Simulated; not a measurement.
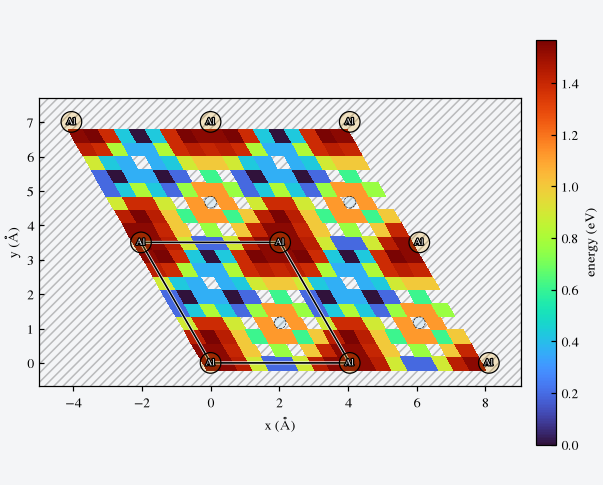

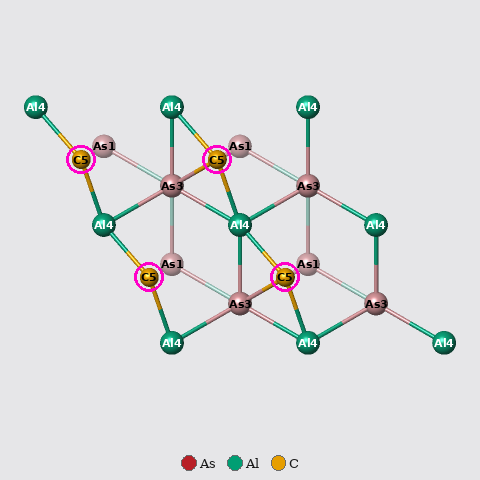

Energy landscape of C on an AlAs(111) slab cut from the F-43m phase, its upper half relaxed before the scan (4 atoms of substrate and one adsorbate in a 1 × 1 cell). C is moved over the surface cell; relaxed at each place: the height of the adsorbate's atoms; substrate rigid; the origin of the map has the adsorbate above Al4. Places are given modulo a cell vector. The map is drawn in real space over the plane of the surface. The grid has 9 × 9 points; 16 points were computed and 57 follow by symmetry. At 8 points there is no value. All energies are given in eV relative to the lowest grid point. Energies and slopes of some neighbouring points disagree (a jump in structure or state, or too coarse a mesh). The magnetic moment jumps between some neighbouring points. With one adsorbate in each 1 × 1 cell, its nearest image is 4.0 Å away, so neighbouring adsorbates interact. All numbers below come from DFT PBE, scalar-relativistic, plane waves, PAW. Settings: cutoff 420 eV, k-mesh 9×9×1, gaussian smearing 0.05 eV, spin-polarised.

Drawn: one coloured cell a grid point, labelled circles for the atoms of the top layer and small ones for the second layer, the outline of one cell of the 2 × 2 shown, hatched blanks where no value was computed. The second picture is the structure at the lowest point; rings mark the moved atoms.

Question: Describe this landscape.

Answer: The lowest grid point is at (1/9, 5/9) of the cell vectors [nearest 1 As at 1.93 Å]. The same energy is found at (4/9, 5/9) of the cell vectors [nearest 1 As at 1.93 Å]; (4/9, 8/9) of the cell vectors [nearest 1 As at 1.93 Å]. The highest grid point, (1/9, 2/9) of the cell vectors [nearest 1 Al at 1.99 Å], lies 1.57 eV above the lowest. At the lowest point the adsorbate has 1 As at 1.93 Å as nearest neighbours, at the highest 1 Al at 1.99 Å. Its relaxed height above the top atom is 0.58 Å at the lowest and 1.83 Å at the highest point.

Time for the 16 points that were run: 62 min on 1 thread of Intel(R) Xeon(R) Platinum 8488C (Sapphire Rapids) (shared host).

PAW datasets: the set soft_1.
